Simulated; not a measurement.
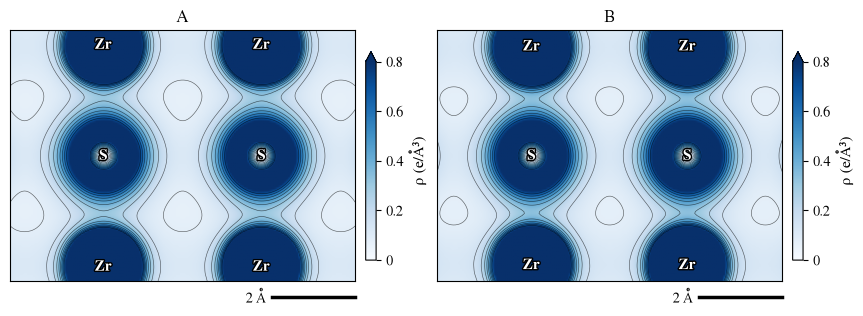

ZrS. The valence charge density (pseudo) of two cells that differ in size, on the (011̄) plane of each (indices in the axes of the calculation cell), at one length scale and on one colour scale: A has 19.2 Å³ an atom and B 18.4.

Space group I4/mmm.

Level of theory: DFT PBEsol, scalar-relativistic, plane waves, PAW.

In a PAW calculation such maps are meaningful between the atoms, not at the nuclei.

The larger cell:

```
Zr S
1.0
     0.00000    2.66438    2.70375
     2.66438    0.00000    2.70375
     2.66438    2.66438    0.00000
Zr S
1 1
Direct
  0.00000 0.00000 0.00000
  0.50000 0.50000 0.50000
```

The smaller cell: a = 3.740 Å, b = 3.740 Å, c = 3.712 Å, α = 60.25°, β = 60.25°, γ = 59.51°.

What changes from the larger cell to the smaller?

Answer. From the larger cell to the smaller, Zr–S goes from 2.66 to 2.62 Å, and the density at its midpoint from 0.32 to 0.34 e/Å³; the pressure goes from −12 to −8 GPa.

Time and hardware: two timed runs behind this (PBEsol single point; inputs of 2 atoms) took 30 s of wall time each, on one thread of Intel Xeon at 2.5 GHz (Skylake/Cascade Lake). The hosts were shared with other jobs. The program was a development build.
